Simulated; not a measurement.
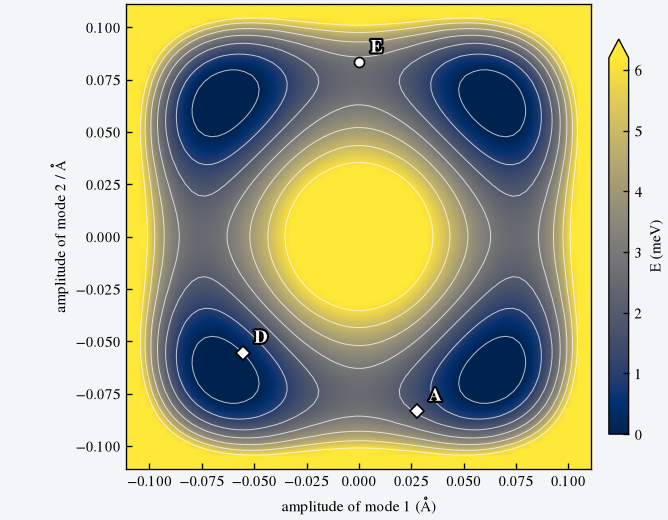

BaTiO3 (Pm-3m, No. 221; 5 atoms in the cell). The energy is mapped over two normal modes frozen in (zone-centre modes of the 5-atom cell of this scan). The first coordinate is: amplitude of mode 1 (167i cm⁻¹), largest displacement; the second: amplitude of mode 2 (167i cm⁻¹), largest displacement. Nothing is relaxed (the cell and all other modes fixed). Grid: 9 × 9 points; 15 points were computed and 66 follow by symmetry. Points are written as (first, second). Energies are in meV per cell, from the lowest grid point. Theory: DFT PBE+U, scalar-relativistic, plane waves, PAW. Settings: cutoff 520 eV, k-mesh 8×8×8, gaussian smearing 0.05 eV, U_eff Ti 4 eV, no spin polarisation.

The picture shows a smooth colour map with a few white contour lines, one colour for all values above the top of the scale, lettered points. Between grid points the surface is interpolated.

Is A the lowest point of the computed grid?

Answer. No. A lies 1.9 meV above the lowest grid point, which is at (−0.056 Å, −0.056 Å).

What kind of point is each of D, E: minimum, saddle, maximum or slope?

Answer. D: minimum; E: saddle point. (In these two coordinates alone; a stationary point may lie a little off the grid point.)

Rank the lettered points by energy, lowest first.

Answer. D (0.0 meV), A (1.9 meV), E (2.8 meV).

PAW datasets: the set soft_1.

The run behind this (5 atoms in its input) needed 8.8 min of wall time on 2 threads of Arm Neoverse N1. Launch command: `dft run input.yaml --threads 2 --pin off --max-ram 4096MiB --backend cpu --events-out ev --progress --plain --runs-dir out`. The host was shared, so the time is rough. The program was a development build.
